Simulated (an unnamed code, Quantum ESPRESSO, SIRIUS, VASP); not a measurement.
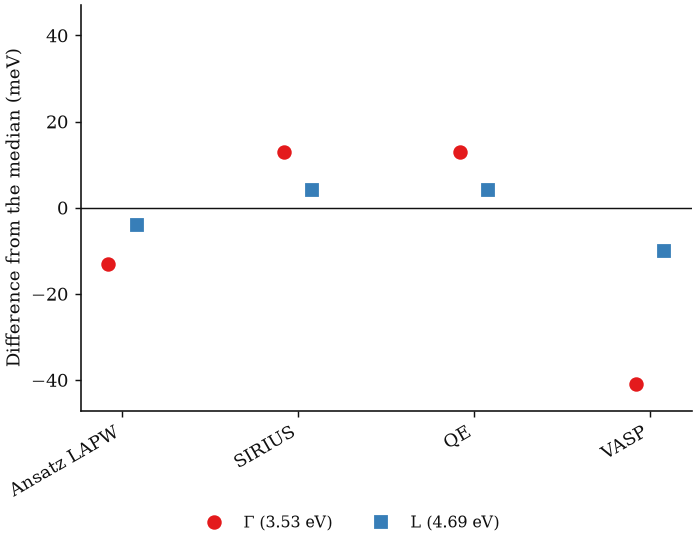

Direct gap at each named k point, for zincblende BeTe, space group F-43m, 2 atoms in the primitive cell, volume scaled by a factor 0.94; cubic a = 5.427 Å. Four programs ran PBEsol (no spin polarisation, no spin-orbit coupling) on the same cell and 8×8×8 k mesh. The plot shows each result less the median of the plane-wave and all-electron runs, which the legend gives. The cell is at 7 GPa in SIRIUS. The smallest gap over all k points computed is less than these values: 1.58 eV in SIRIUS.

> How well do the programs agree?

The plane-wave and all-electron programs (SIRIUS, VASP, Quantum ESPRESSO and unnamed-code LAPW) agree within 54 meV at these points; their potentials differ as well, also in the shells treated as valence.

```csv
program,kind,valence electrons,Γ (eV),L (eV)
unnamed-code LAPW,all-electron,–,3.513,4.686
SIRIUS,plane waves,20,3.539,4.694
Quantum ESPRESSO,plane waves,20,3.539,4.694
VASP,plane waves,8,3.485,4.680
```

Settings. all-electron LAPW, Fermi-Dirac smearing of 0.05 eV (unnamed code). PseudoDojo 0.4.1 PBEsol standard (scalar relativistic), 1202 eV cutoff, Fermi-Dirac smearing of 0.05 eV (SIRIUS 7.12.0). PseudoDojo 0.4.1 SR PBEsol standard, 1197 eV cutoff, Fermi-Dirac smearing of 0.05 eV (Quantum ESPRESSO). VASP PAW PBE potentials, release 64 (Te, Be), 520 eV cutoff, Fermi-Dirac smearing of 0.05 eV (VASP 6.6.1).

Spin-orbit coupling is left out, which matters for Te. LDA, GGA and most meta-GGA functionals understate gaps. VASP: the PAW data sets were made with another functional.

Run times:

|  | SIRIUS | VASP | Quantum ESPRESSO | unnamed code |
| --- | --- | --- | --- | --- |
| wall time | – | – | – | 6.7 s |
| run on | 1 thread | 1 core | 1 thread | 1 thread |
| processor | Intel Xeon Platinum 8259CL (Skylake/Cascade Lake) | Intel Xeon Platinum 8488C (Sapphire Rapids) | Intel Xeon Platinum 8488C (Sapphire Rapids) | Intel Xeon Platinum 8375C (Ice Lake) |
| launch command | several commands | `mpirun -np 1 vasp_std > vasp.out` | `OMP_NUM_THREADS=1 pw.x -in pw.in > pw.out` | `dft run input.yaml --threads 1 --pin off --max-ram 3072MiB --backend cpu --events-out ev --progress --plain --runs-dir out` |

Each time is that of a single run on a shared host, so it is rough. A run may also have computed things that aren't shown. The unnamed code was a development build. These times show the scale of the cost. Quantum ESPRESSO was version 7.5.
